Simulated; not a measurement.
System: AlN, space group P6_3/mmc (No. 194).

Structure:
```
CELL_PARAMETERS angstrom
3.31212 0.00000 0.00000
-1.65606 2.86838 0.00000
0.00000 0.00000 4.18756
ATOMIC_POSITIONS crystal
Al 0.33333 0.66667 0.75000
Al 0.66667 0.33333 0.25000
N 0.33333 0.66667 0.25000
N 0.66667 0.33333 0.75000
```

Calculation: one atom of a crystal moved over a plane, all else fixed, by plane-wave density functional theory with PAW datasets, free energies less that of the undisturbed cell. Level: LDA, no spin polarisation.

wave cutoff 300 eV; k mesh 6×6×4; occupations Gaussian; smearing width 0.05 eV; k shift (0, 0, 0) (mesh steps); start as given; moved atom 1; direction 1 (1, 0, 0) (Cartesian unit vector); direction 2 (0, 1, 0) (Cartesian unit vector).

Describe the result: the map of the energy change over displacement d2 and displacement d1. The grid: displacement d2 −0.2, −0.1, 0, 0.1, 0.2 Å; displacement d1 −0.2, −0.1, 0, 0.1, 0.2 Å.

At the origin the energy is lower than all eight neighbouring grid points, so a minimum lies at or close to the given structure. The energy change is least, 0.0000 eV/cell, at displacement d2 of 0 Å and displacement d1 of 0 Å, and largest, 0.8705 eV/cell, at displacement d2 of −0.2 Å and displacement d1 of −0.2 Å (and at equivalent points).

Energy change (eV/cell); rows displacement d1 (Å), columns displacement d2 (Å):
```tsv
	-0.2	-0.1	0	0.1	0.2
-0.2	0.8705	0.5398	0.3443	0.3297	0.5575
-0.1	0.4149	0.1879	0.0839	0.1506	0.4531
0	0.2689	0.0747	0.0000	0.0932	0.4205
0.1	0.4149	0.1879	0.0839	0.1506	0.4531
0.2	0.8705	0.5398	0.3443	0.3297	0.5575
```

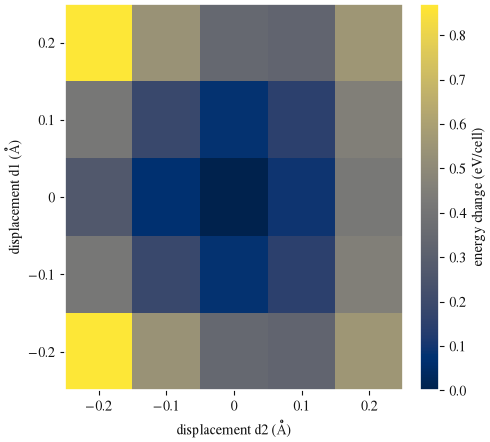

Keep in mind: coarse k mesh; cutoff under the advised one; reference crystal is not relaxed.

Timing: 15 of the runs behind this (LDA single point; inputs of 4 atoms) took 0.66 to 2.6 s of wall time each (median 2 s), on one thread of Arm Neoverse V1. Launch command: `dft run input.yaml --threads 1 --pin off --max-ram 2560MiB --backend cpu --events-out ev --progress --plain --runs-dir out`. The hosts were shared with other jobs. The program was a development build.
